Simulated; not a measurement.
# Calculations on HfS2

### Relaxation

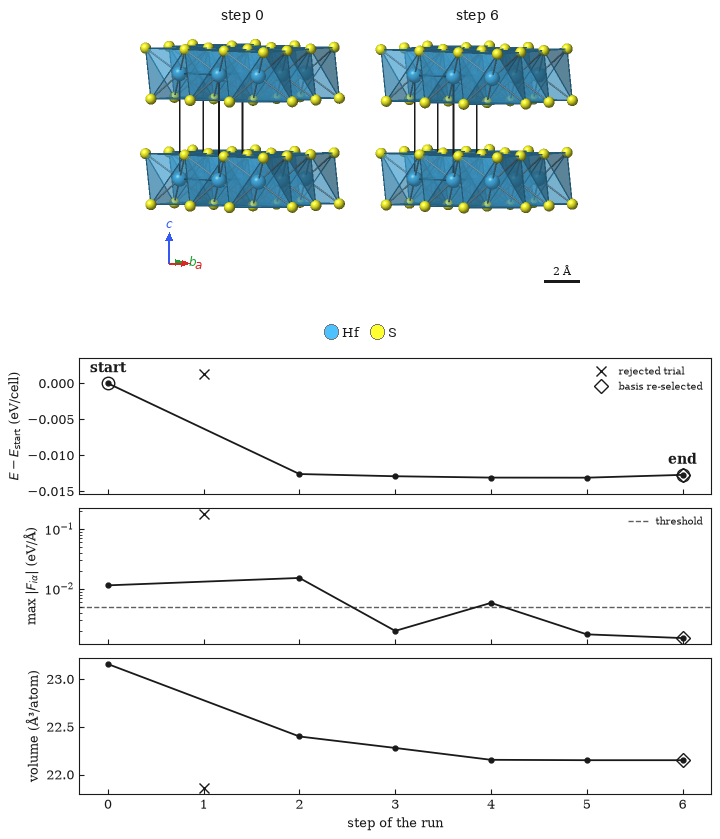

First and last geometry of a relaxation of solid HfS$_{2}$ (set up in P-3m1), with the history of the run. A polyhedral model of the cell of the calculation, repeated 2 × 2 × 1 with one cell outlined, seen from a free direction.

Computed with DFT PBEsol, scalar-relativistic, plane waves, PAW. Settings: plane-wave cutoff 420 eV; k-point mesh 12 × 12 × 6; occupations gaussian; smearing width 0.02 eV; no spin polarisation; cell and atoms relaxed; force threshold 0.005 eV/Å; at most 80 steps.

Question: Did the run converge, and what did it change?

Answer: It converged. The largest moves relative to the cell, 0.046 Å, are those of S atoms. Hf stays in place. The volume changes by −4.3 %, with a = b 3.640 → 3.592 Å (−1.3 %), c 6.056 → 5.946 Å (−1.8 %). Near-neighbour distances that change, for instance: Hf–S 2.541 → 2.530 Å. The space group stays P-3m1 (No. 164). Over 4 accepted moves (6 points after the start) the energy falls by 12.7 meV per cell of the calculation. Largest force component: 0.011 eV/Å at the start, 0.0015 eV/Å at the end. Pressure: −1.49 GPa at the start and 0.00 GPa at the end. The line search rejected the trial step at point 1 of the run, counted from 0. The SCF was repeated once at an unchanged geometry on a basis and grid sized afresh for the cell, which shifted the energy by 0.4 meV per cell of the calculation at most. The run took 22 s on 1 thread of AMD EPYC 9R45 96-Core Processor (Zen 5), with other jobs on the host, peak memory 0.5 GiB.

```tsv
step	E − E(0), meV/atom	largest force component, eV/Å	pressure, GPa	volume, Å³/atom	note
0	0.00	0.0114	-1.49	23.157	
1	0.42	0.1781	0.53	21.859	rejected
2	-4.20	0.0152	-0.02	22.399	
3	-4.30	0.0020	-0.02	22.279	
4	-4.36	0.0058	0.00	22.155	
5	-4.37	0.0017	0.00	22.151	
6	-4.24	0.0015	0.00	22.151	same geometry, new basis
```

### Relaxation

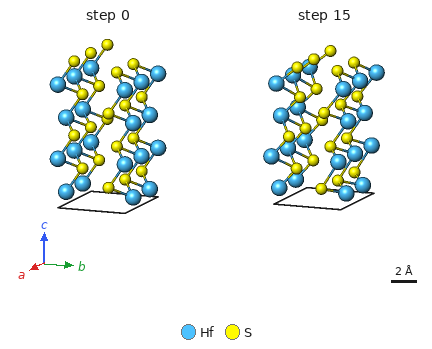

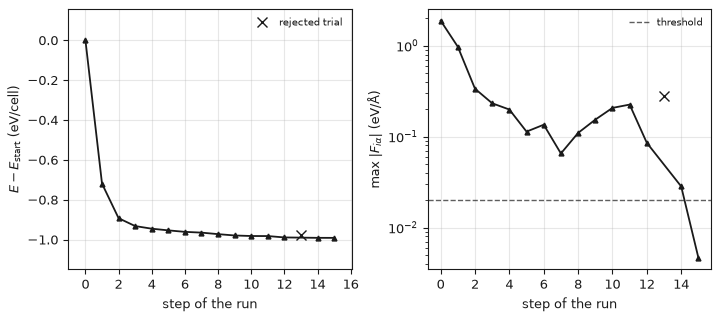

First and last geometry of a relaxation of a slab of composition HfS2 (cut from the P-3m1 phase), with the history of the run. A ball-and-stick model of the 2 × 1 repeat of the cell, outlined in the plane, without the vacuum, seen slightly off an axis.

Case: (1 0 0) slab, atoms relaxed. The slab is the (1 0 0) face of HfS2.

Theory: DFT PBEsol, scalar-relativistic, plane waves, PAW. Settings: plane-wave cutoff 420 eV; k-point mesh 7 × 5 × 1; occupations gaussian; smearing width 0.05 eV; no spin polarisation; dipole correction; atoms relaxed in a fixed cell; force threshold 0.02 eV/Å; at most 60 steps.

> Read the history and describe the run.

It converged. After 14 accepted moves (15 points after the start) the energy has fallen by 0.991 eV per cell of the calculation. Largest force component: 1.9 eV/Å at the start, 0.0047 eV/Å at the end. The line search rejected the trial step at point 13 of the run, counted from 0. The largest move relative to the layer's centre is that of an S atom, 0.79 Å at 53° to the normal (−c side). By element the largest moves are S 0.79 Å, Hf 0.40 Å. The cell doesn't change. Some distances before and after: Hf–S 2.530 → 2.817 Å, Hf–S 2.530 → 2.320 Å, Hf–S 2.530 → 2.737 Å, Hf–S 2.530 → 2.372 Å. Bond angles that change, for instance: S–Hf–S 89.6° → 102.6°, S–Hf–S 180.0° → 167.4°, S–Hf–S 180.0° → 170.1°.

### A change

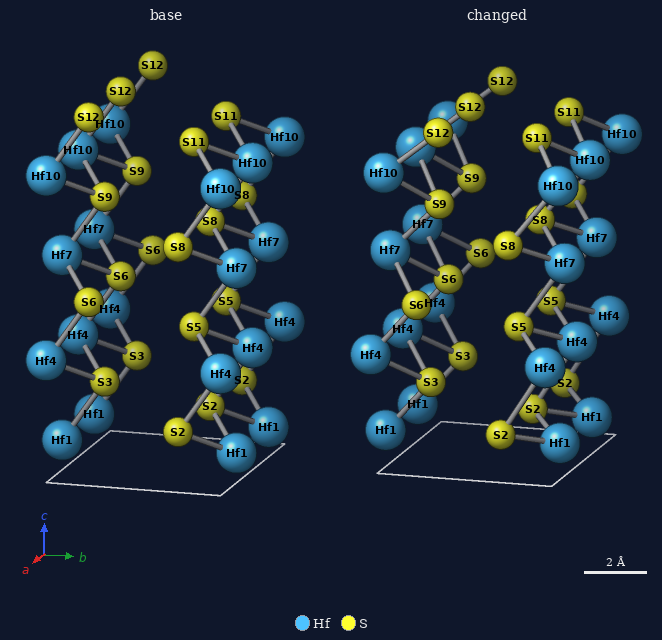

Left: a (1 0 0) slab of HfS2 as cut from the relaxed bulk. Right: the same structure after one change, at the same scale. Style: ball-and-stick. Shown: the 2 × 1 repeat of the cell, outlined in the plane, without the vacuum, slightly off an axis.

All numbers below come from an electronic-structure code, DFT PBEsol, scalar-relativistic, plane waves, PAW. Set-up: plane-wave cutoff 420 eV; occupations gaussian; no spin polarisation. The k-mesh is chosen for each cell (12×12×6, 7×5×1). Smearing widths differ between the runs.

The atoms of the slab are relaxed at the bulk's in-plane cell.

> And its effect?

The surface energy (mean of the two faces) falls from 2.95 to 2.58 J/m². The top spacing, between the S and S planes, goes from 1.04 to 0.41 Å (−60.9 %), the bottom one (Hf to S) from 1.04 to 0.61 Å (−41.0 %). The lattice vectors keep their values. The largest move relative to the layer's centre is that of S12, 0.79 Å at 53° to the normal (−c side). By element the largest moves are S 0.79 Å, Hf 0.40 Å. Some distances before and after: Hf–S 2.530 → 2.320 to 2.817 Å.
